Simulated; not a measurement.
**A series of single points on InSe**

System: InSe (P1, 4 atoms in the cell).
Method: DFT PBEsol, scalar-relativistic, plane waves, PAW, no spin polarisation.

The 5 runs differ only in the geometry, by a shift of atoms along one path in a fixed cell. The shift s is measured from run 3: In2 moves along the Cartesian direction (1.00, 0.00, 0.00), and In1, Se3 and Se4 with it in fixed proportion. The structure derives from an entry of the Crystallography Open Database.

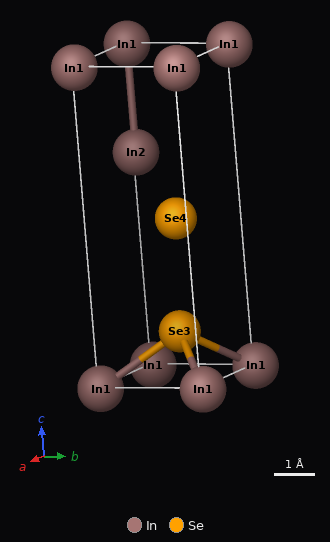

Figure 1. The structure of run 3 (ball-and-stick view of the cell of the calculation, set on other vectors, seen slightly off an axis; atoms are numbered from 1 in the order of the input).

### Input of run 3
```yaml
crystal:
  lattice:
    - [2.0043871558, 1.157233464, 8.4291937982]
    - [-2.0043871558, 1.157233464, 8.4291937982]
    - [0.0, -2.3144669279, 8.4291937982]
  atoms:
    - { symbol: In, position: [-0.023643355, 0.0260291622, 0.0011929036] }
    - { symbol: In, position: [0.1359431406, 0.0860525794, 0.11099786] }
    - { symbol: Se, position: [0.5939949065, 0.6407041795, 0.617349543] }
    - { symbol: Se, position: [0.8513558199, 0.8049635667, 0.8281596933] }
basis:
  ecutwfc: 420
kpoints:
  mp_grid: { grid: [12, 12, 12] }
hamiltonian:
  xc: pbesol
scf:
  occupations: { method: gaussian, width: 0.03 }
output:
  forces: true
  stress: true
  eigenvalues: true
```

Command:
```bash
dft run input.yaml --threads 2 --pin off --max-ram 5120MiB --backend cpu --events-out ev --progress --plain --runs-dir out
```

Run 4 differs from it as follows:
```diff
-    - { symbol: In, position: [-0.023643355, 0.0260291622, 0.0011929036] }
-    - { symbol: In, position: [0.1359431406, 0.0860525794, 0.11099786] }
-    - { symbol: Se, position: [0.5939949065, 0.6407041795, 0.617349543] }
-    - { symbol: Se, position: [0.8513558199, 0.8049635667, 0.8281596933] }
+    - { symbol: In, position: [-0.0733158722, 0.0757016794, 0.0011929036] }
+    - { symbol: In, position: [0.1858337018, 0.0361620182, 0.11099786] }
+    - { symbol: Se, position: [0.5472856336, 0.6874134524, 0.617349543] }
+    - { symbol: Se, position: [0.897748073, 0.7585713136, 0.8281596933] }
```

### Results, with one run withheld

| run | shift s of In2 (Å) | free energy per atom, from the lowest run given (meV) | pressure (GPa) | gap on the mesh (eV) | force along the path (eV/Å) |
| --- | --- | --- | --- | --- | --- |
| 1 | −0.5000 | 39.88 | −0.23 | 0.22 | 0.903 |
| 2 | −0.3000 | 7.46 | −0.08 | 0.33 | 0.406 |
| 3 | 0.0000 | 0.00 | −0.02 | 0.36 | −0.194 |
| 4 | 0.2000 | ? | ? | ? | ? |
| 5 | 0.2500 | 29.40 | −0.19 | 0.25 | −0.773 |

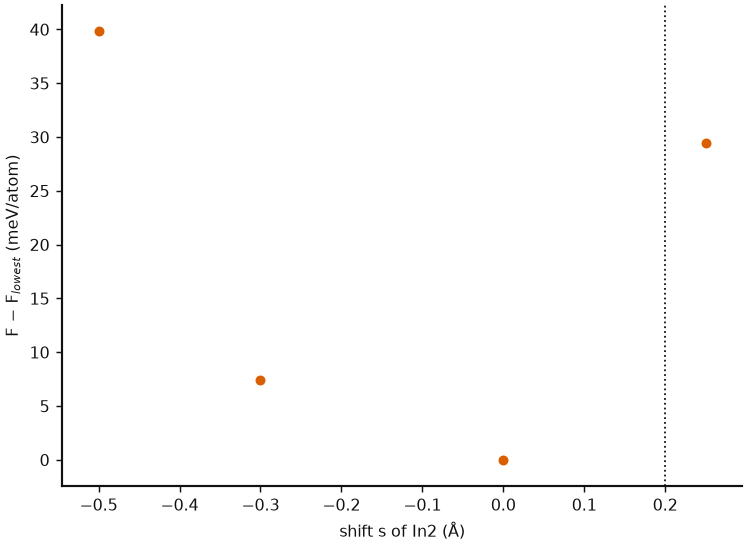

Figure 2. Free energy per atom of the runs given; the dotted line marks run 4.

Estimate the energy of run 4 from the others.

A quadratic polynomial in the coordinate, fitted to the 4 runs given, misses them by at most 0.33 meV per atom. With x = s + 0.1375, it reads F = −2.522 − 20.282 x + 265.63 x² (meV per atom). At run 4 it gives 20.89 meV per atom, and the run itself gives 20.54. The slope of the fit gives a force −dF/ds of −0.636 eV/Å along the path (summed over the atoms that move), and the printed forces give −0.645 eV/Å. The fit has its minimum at s = −0.0993 Å. The gap on the mesh lies between 0.22 eV (run 1) and 0.36 eV (run 3); run 4 has 0.28 eV. These are gaps of this functional on this mesh, which can miss the band edges; they aren't the measured gap.

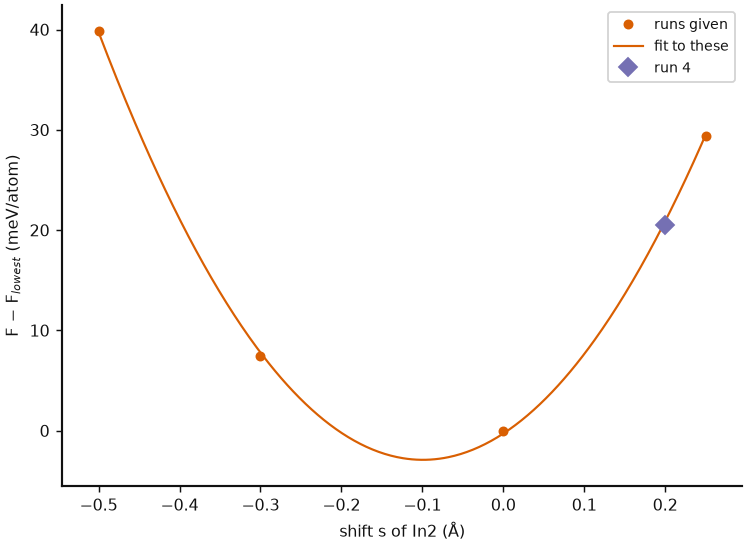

Figure 3. The fit and the withheld run.

### Output, shortened to warnings, some set-up lines, iterations and results (run 4)
```
Basis set: ecut = 420 eV, 2309 PW (Γ), FFT grids on a1−a3, a2−a3, a3, exchange–correlation on 54×54×120 points (8 copies of the dense FFT grid, shifted against one another)
Symmetry: 1 space group operations
k-points: 868 of 1728 (time reversal used)
Initial density: superposition of atomic densities (neutral atoms: chi_scale 0, normalization atom), corrected by the library's trained network
[...]
SCF iter   1: F=—  HF=-21901.080308 eV  |F-HF|=—  |Δ(HF+E_count)|=         —  Δρ=4.19e-3  dr2=4.21e-2  ethr=1.77e-3  ⟨swp⟩=6.8  Hψ=129720  notcnv=0  defer=3
SCF iter   2: F=—  HF=-21901.069143 eV  |F-HF|=—  |Δ(HF+E_count)|=   1.12e-2  Δρ=1.57e-3  dr2=3.23e-3  ethr=7.26e-5  ⟨swp⟩=2.6  Hψ=43198  notcnv=0  defer=1045
SCF iter   3: F=—  HF=-21901.068664 eV  |F-HF|=—  |Δ(HF+E_count)|=   4.79e-4  Δρ=6.69e-4  dr2=6.48e-4  ethr=5.56e-6  ⟨swp⟩=2.0  Hψ=45639  notcnv=0  defer=177
SCF iter   4: F=—  HF=-21901.068726 eV  |F-HF|=—  |Δ(HF+E_count)|=   6.20e-5  Δρ=2.02e-4  dr2=5.86e-5  ethr=1.12e-6  ⟨swp⟩=2.0  Hψ=35038  notcnv=0  defer=177
SCF iter   5: F=—  HF=-21901.068760 eV  |F-HF|=—  |Δ(HF+E_count)|=   3.41e-5  Δρ=3.94e-5  dr2=2.22e-6  ethr=1.01e-7  ⟨swp⟩=2.0  Hψ=37145  notcnv=0  defer=177
SCF iter   6: F=—  HF=-21901.068763 eV  |F-HF|=—  |Δ(HF+E_count)|=   3.15e-6  Δρ=1.05e-5  dr2=1.82e-7  ethr=3.82e-9  ⟨swp⟩=2.0  Hψ=54478  notcnv=0  defer=177
SCF iter   7: F=-21901.068763 eV  HF=-21901.068763 eV  |F-HF|=4.48e-8  |Δ(HF+E_count)|=   1.66e-8  Δρ=4.46e-6  dr2=2.86e-8  ethr=1.72e-10  ⟨swp⟩=5.5  Hψ=117188  notcnv=0
SCF 1 converged in 7 iterations: F = -21901.068763 eV  dr2 = 2.86e-8
SCF converged after 7 iterations
Free energy (F): -21901.068763 eV
Harris-Foulkes:  -21901.068763 eV  (|F-HF|=4.48e-8)
Internal energy: -21901.068763 eV  (E = F + TS)
E sigma→0 (E₀):  -21901.068763 eV
Fermi energy:    7.293103 eV
--- Per-component energies (eV) ---
  E_band       = -922.663640
  E_kinetic    = 722.876854
  E_local      = -7918.066222  (includes V_loc(G=0)·N_el)
  E_nonlocal   = -448.412379
  E_hartree    = 3643.106755
  E_xc         = -632.777149
  E_vxc        = -394.825641  (∫ρ·V_xc dr)
  E_paw        = -11904.064844  (= ΣΔE_a)
  E_vpaw       = -170.454155  (= ΣTr[D̂ρ^β])
  E_aug_tail   = -0.001158  (compensation charges beyond the density's cutoff)
  E_ewald      = -5366.219326
  E_core_change = 2.488706  (= ΣΔE_core)
  E_smearing   = -0.000000  (= −TS)
  E_closure    = -0.000000  (closes the sum)
  Σ components = -21901.068763   (vs F -21901.068763, Δ=0.00e0)
--- Forces (eV/Å), atoms counted from 1 ---
  atom   1  In     0.22664790    -0.01377787     0.24170505
  atom   2  In    -0.22647195    -0.01323342    -0.24124682
  atom   3  Se     0.10326671     0.02409951    -0.02120218
  atom   4  Se    -0.10344525     0.00291591     0.02073097
  max |Σ_I F_I| component: 1.30e-5 eV/Å
--- Stress (GPa, compression-positive) ---
       -0.132819       0.115049      -1.247400
        0.115049       0.205995       0.076979
       -1.247401       0.076979      -0.526143
  P = ⅓ Tr σ = -0.1510 GPa (-1.510 kbar)
```

Run times: 5 timed runs behind this (PBEsol single point; inputs of 4 atoms) needed 62 to 70 s of wall time each (median 69 s), on 2 threads of Intel Xeon 6975P-C (Granite Rapids). The hosts were shared, and the program was a development build.
